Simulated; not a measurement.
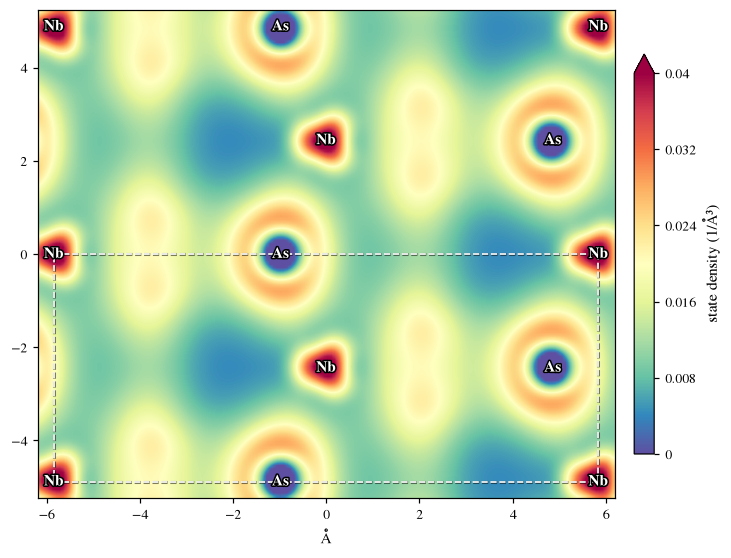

Figure 1: NbAs. Density of the Kohn–Sham states from −6.3 to −4.2 eV about the Fermi level (the lower third of the occupied valence band), scaled to one electron a cell: a map on the (110) plane of the conventional cell.

Space group I4_1md; the calculation finds a residual pressure of about 3 GPa at this fixed cell.

Theory: DFT PBE, scalar-relativistic, plane waves, PAW.

In a PAW calculation such maps are meaningful between the atoms, not at the nuclei.

```cif
data_structure
_symmetry_space_group_name_H-M 'P 1'
_symmetry_Int_Tables_number 1
_cell_length_a 3.4517
_cell_length_b 3.4517
_cell_length_c 11.6800
_cell_angle_alpha 90.000
_cell_angle_beta 90.000
_cell_angle_gamma 90.000
_cell_volume 139.16
loop_
_atom_site_label
_atom_site_type_symbol
_atom_site_fract_x
_atom_site_fract_y
_atom_site_fract_z
_atom_site_occupancy
Nb1 Nb 0.50000 0.50000 0.25000 1
Nb2 Nb 0.00000 0.00000 0.75000 1
Nb3 Nb 0.00000 0.50000 0.00000 1
Nb4 Nb 0.50000 0.00000 0.50000 1
As1 As 0.00000 0.00000 0.16600 1
As2 As 0.50000 0.50000 0.66600 1
As3 As 0.00000 0.50000 0.41600 1
As4 As 0.50000 0.00000 0.91600 1
```

Describe these states.

Löwdin projections on the PAW files' atomic orbitals give As 4p (55 %) and Nb 4d (30 %).
In space (atomic cells sized by Bader volumes) the density divides as As about 65 % and Nb about 35 %.

The run took 25 s on 1 thread of Arm Neoverse V2, on a shared host, peak memory 0.43 GiB.
